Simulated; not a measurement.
Consider CoGe.

```
CELL_PARAMETERS angstrom
4.56754 0.00000 0.00000
0.00000 4.56754 0.00000
0.00000 0.00000 4.56754
ATOMIC_POSITIONS crystal
Co 0.13832 0.13832 0.13832
Co 0.36166 0.86168 0.63831
Co 0.63832 0.36167 0.86171
Co 0.86168 0.63832 0.36170
Ge 0.84004 0.84003 0.84006
Ge 0.65995 0.15995 0.34006
Ge 0.34004 0.65996 0.15995
Ge 0.15994 0.34005 0.65996
```

Space group P2₁3; a structure from a database of computed crystals, not necessarily the ambient phase; changed on purpose from its base cell (all Co atoms moved 0.2 A in one direction; relaxed back); computed without spin polarisation.

Theory: DFT PBEsol, scalar-relativistic, plane waves, PAW.

**What will maps of the electron localisation function show?**

Co–Ge (2.37 Å): the ELF is about 0.40 at the midpoint.
Co–Ge (2.56 Å): the ELF is about 0.40 at the midpoint.

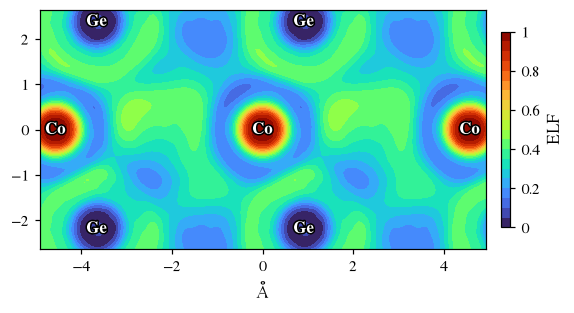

Computed electron localisation function on the (100) plane of the conventional cell. Atoms just off the plane (Ge, 0.9 Å away) can leave unmarked features too.

Core electrons are frozen (PAW), and the valence fields are smoothed inside the atomic spheres.

The PBEsol relaxation behind this (8 atoms in its input) took 5 min of wall time on 2 threads of virtual AMD Turin (Zen 5), with a peak memory of 1.5 GiB. Launch command: `dft run input.yaml --threads 2 --pin off --max-ram 5120MiB --backend cpu --events-out ev --progress --plain --runs-dir out`. The host was shared, so the time is rough. The program was a development build.
